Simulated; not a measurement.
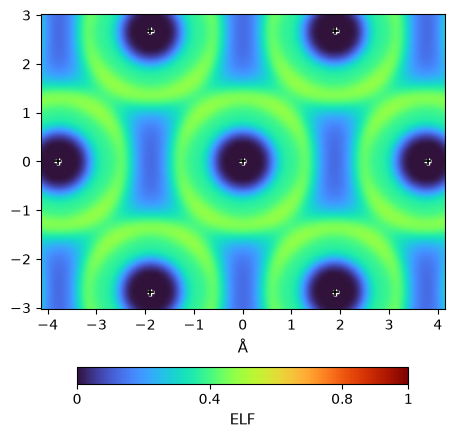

The electron localisation function on a plane through atoms (crosses mark nuclei in the plane).

Method: DFT PBE, scalar-relativistic, plane waves, PAW.

Candidates:
A. InP (interface cell), a = 4.21 Å, b = 4.21 Å, c = 41.28 Å, α = 90.00°, β = 90.00°, γ = 120.00°. 
B. Sb, a = 3.79 Å, b = 3.79 Å, c = 3.79 Å, α = 90.00°, β = 90.00°, γ = 90.00°. Space group Im-3m; a cell that goes back to a database of computed crystals (as listed there, or changed since), not necessarily the ambient phase; computed without spin polarisation.
C. InSb, a = 4.68 Å, b = 4.68 Å, c = 7.70 Å, α = 90.00°, β = 90.00°, γ = 120.00°. Space group P6₃mc; a cell that goes back to a database of computed crystals (as listed there, or changed since), not necessarily the ambient phase.

### Which system is this?

Candidate B: Sb on the (110) plane of the conventional cell, which holds Sb. Sb–Sb (3.28 Å): the ELF is about 0.40 at the midpoint.

Cost: 3 timed runs behind this (PBE cell relaxation) took 9.7 s to 2.7 min of wall time each, on 1 to 2 threads of various Arm Neoverse and Intel Xeon processors. The hosts were shared with other jobs. The program was a development build.
